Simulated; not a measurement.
# Calculations on Ga₉N₇

## 1. Relaxation

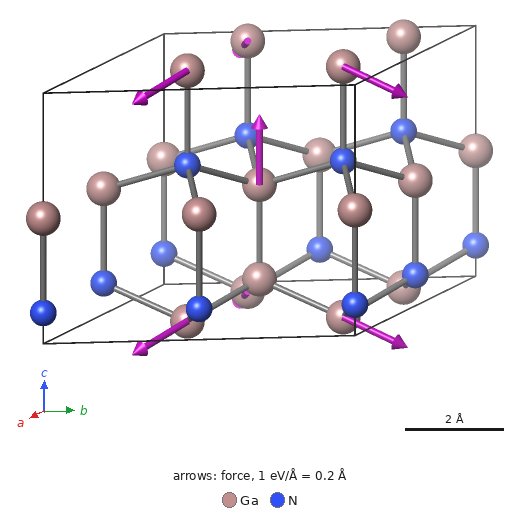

Starting geometry of a defect cell of composition Ga9N7 with the computed forces as purple arrows. Style: ball-and-stick. Shown: the cell of the calculation, reduced to other axes (origin shifted), slightly off an axis. Lengths and directions refer to the drawn axes.

Case: Ga on a N site (b), charge +0, atoms relaxed at the host's cell.

These are results of DFT PBE, scalar-relativistic, plane waves, PAW, not measurements. (plane-wave cutoff 420 eV; k-point mesh 4 × 4 × 4; occupations gaussian; smearing width 0.01 eV; no spin polarisation; atoms relaxed in a fixed cell; force threshold 0.025 eV/Å; at most 45 steps)

> What follows when this structure is relaxed?

It isn't relaxed: the largest force vector, on Ga atoms, is 7.65 eV/Å. The final displacements follow the starting forces only in part (cosine between the two patterns 0.81). The atom that moves furthest is a Ga atom (0.54 Å along +c). Largest moves by element: Ga 0.54 Å, N 0.13 Å. The lattice vectors keep their values. Near-neighbour distances that change, for instance: Ga–Ga 1.967 → 2.286 Å, Ga–N 1.975 → 1.890 Å, Ga–N 1.975 → 1.933 Å, Ga–N 1.967 → 1.989 Å. Bond angles that change, for instance: Ga–Ga–N 109.2° → 92.4°, Ga–N–Ga 109.2° → 94.6°, Ga–N–Ga 109.8° → 96.0°. After 5 accepted moves (6 points after the start) the energy has fallen by 3.996 eV per cell of the calculation. The largest force component goes from 7.4 to 0.021 eV/Å. 1 step only repeated the SCF at the same geometry.

Limits of the set-up: the periodic images lie only 5.2 Å apart, so the values are limited by the cell's size.

## 2. Relaxation

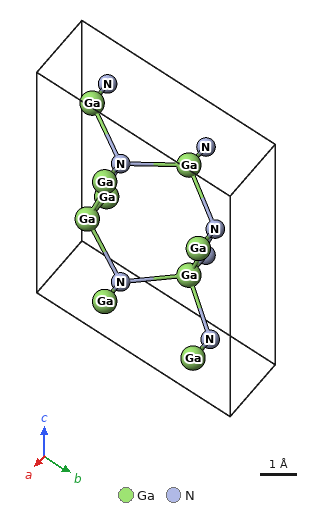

Starting structure of a defect cell of composition Ga9N7 (cell charge −2). Style: ball-and-stick. Shown: the cell of the calculation, slightly off an axis.

Case: Ga on a N site (b), charge -2, atoms relaxed at the host's cell.

All numbers below come from DFT PBE, scalar-relativistic, plane waves, PAW.

The input:
```yaml
crystal:
  lattice:
    - [0.0, 0.0, -5.2431684262]
    - [6.4367416346, 1.0e-10, 0.0]
    - [-3.2183708173, -5.5743817732, 0.0]
  atoms:
    - { symbol: Ga, position: [0.5954527088, 0.1666666667, 0.3333333333] }
    - { symbol: Ga, position: [0.4866223082, 0.6667204281, 0.3334408562] }
    - { symbol: Ga, position: [0.4866223082, 0.1665591438, 0.8332795719] }
    - { symbol: Ga, position: [0.4866223082, 0.6667204281, 0.8332795719] }
    - { symbol: Ga, position: [-0.0152645888, 0.8047386334, 0.1523693167] }
    - { symbol: Ga, position: [-0.0152645888, 0.3476306833, 0.1523693167] }
    - { symbol: Ga, position: [-0.0111789693, 0.8333333333, 0.6666666667] }
    - { symbol: Ga, position: [-0.0152645888, 0.3476306833, 0.6952613666] }
    - { symbol: Ga, position: [0.1656360967, 0.1666666667, 0.3333333333] }
    - { symbol: "N", position: [0.1185429822, 0.6696945739, 0.3393891477] }
    - { symbol: "N", position: [0.1185429822, 0.1606108523, 0.8303054261] }
    - { symbol: "N", position: [0.1185429822, 0.6696945739, 0.8303054261] }
    - { symbol: "N", position: [0.6221214232, 0.8088964945, 0.1544482473] }
    - { symbol: "N", position: [0.6221214232, 0.3455517527, 0.1544482473] }
    - { symbol: "N", position: [0.6140237897, 0.8333333333, 0.6666666667] }
    - { symbol: "N", position: [0.6221214232, 0.3455517527, 0.6911035055] }
  host:
    lattice:
      - [3.2183708173, 0.0, 0.0]
      - [-1.6091854087, 2.7871908866, 0.0]
      - [0.0, 0.0, 5.2431684262]
    atoms:
      - { symbol: Ga, position: [0.6666666667, 0.3333333333, 0.4991348648] }
      - { symbol: Ga, position: [0.3333333333, 0.6666666667, 0.9991348648] }
      - { symbol: "N", position: [0.6666666667, 0.3333333333, 0.8758651352] }
      - { symbol: "N", position: [0.3333333333, 0.6666666667, 0.3758651352] }
total_charge: -2
basis:
  ecutwfc: 420
  xc_grid: 2
kpoints:
  mp_grid: { grid: [4, 4, 4], shift: [0.0, 0.0, 0.0] }
hamiltonian:
  xc: pbe
scf:
  occupations: { method: gaussian, width: 0.01 }
output:
  forces: true
  stress: false
  eigenvalues: true
  charged_corrections:
    defect_position: [0.12413486, 0.16666667, 0.33333333]
    epsilon: [[10.4928, 0.0, 0.0], [0.0, 10.4928, 0.0], [0.0, 0.0, 11.6882]]
  write_density: true
  write_potential: true
  elf: true
  volumetric_format: npy
relax:
  adjacent_minimum: "off"
  f_tol: 0.025
  max_steps: 45
```

Launched with:
```bash
dft run input.yaml --threads 4 --pin off --max-ram 8192MiB --backend cpu --events-out ev --progress --plain --runs-dir out
```

> What does the optimiser find from here?

The largest moves, 0.046 Å, are those of Ga5, Ga6 and Ga8. Ga6 goes along [1 −1 1]. By element the largest moves are Ga 0.046 Å, N 0.012 Å. The cell doesn't change. Among the contacts that change: Ga5–Ga9 2.229 → 2.181 Å, Ga5–N13 1.901 → 1.921 Å, Ga7–N15 1.965 → 1.981 Å, Ga2–N15 1.974 → 1.988 Å. Among the angles between lasting bonds that change: Ga5–N10–Ga6 99.0° → 102.0°. Over 3 geometry steps the energy falls by 0.104 eV per cell of the calculation. The largest force component goes from 0.94 to 0.012 eV/Å.

Limits of the set-up: the periodic images lie only 5.2 Å apart, so the values are limited by the cell's size; the cell is charged, on a uniform background, and energies carry no finite-size correction.

## 3. Defect

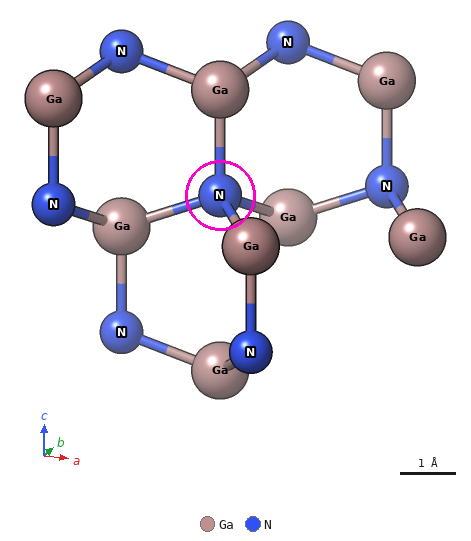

Perfect GaN. Style: ball-and-stick. Shown: the atoms within 4.0 Å of one point, in a slice 3.4 Å thick across the line of sight, slightly off an axis.

These are results of an electronic-structure code, DFT PBE, scalar-relativistic, plane waves, PAW, not measurements. Settings: plane-wave cutoff 420 eV; k-point mesh 4 × 4 × 4; occupations gaussian; smearing width 0.01 eV; collinear spin. The cell is small and the k-mesh coarse, so the numbers are rough. A uniform background neutralises the charged cell. The axes drawn are those of the host's conventional cell.

A nitrogen atom is replaced by gallium at the ringed place, in charge state −1. The supercell has 16 sites, and the atoms are relaxed at the host's cell.

**Predict the relaxed surroundings of the defect.**

In the host the N atom has 4 Ga at 1.97 to 1.98 Å; the Ga atom ends with 4 Ga at 2.23 to 2.25 Å. Of the host's atoms, a gallium atom moves furthest from its site, by 0.54 Å. The Ga atom itself moves about 0.26 Å from where it was put, the exact value depending on how a shift of the host is counted.

The relaxed defect, seen from the same direction:

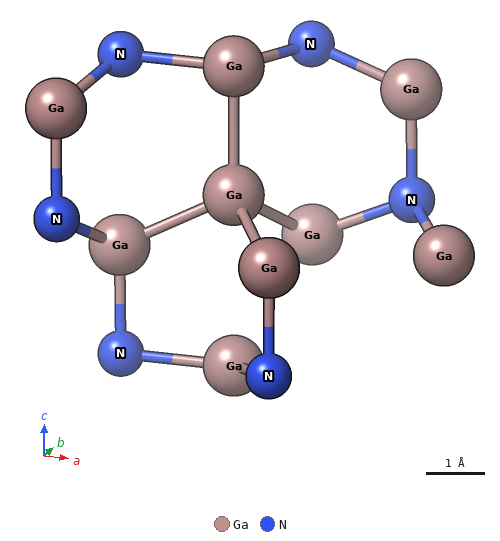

Wall-clock times with 16 atoms in the input, where recorded: PBE single point, 4.8 s; PBE relaxation (3 runs), 25 to 99 s each. They ran on 4 threads of Arm Neoverse V2. The times give a sense of scale, and aren't a controlled comparison. The machines were shared, so the times are rough. The program was a development build.
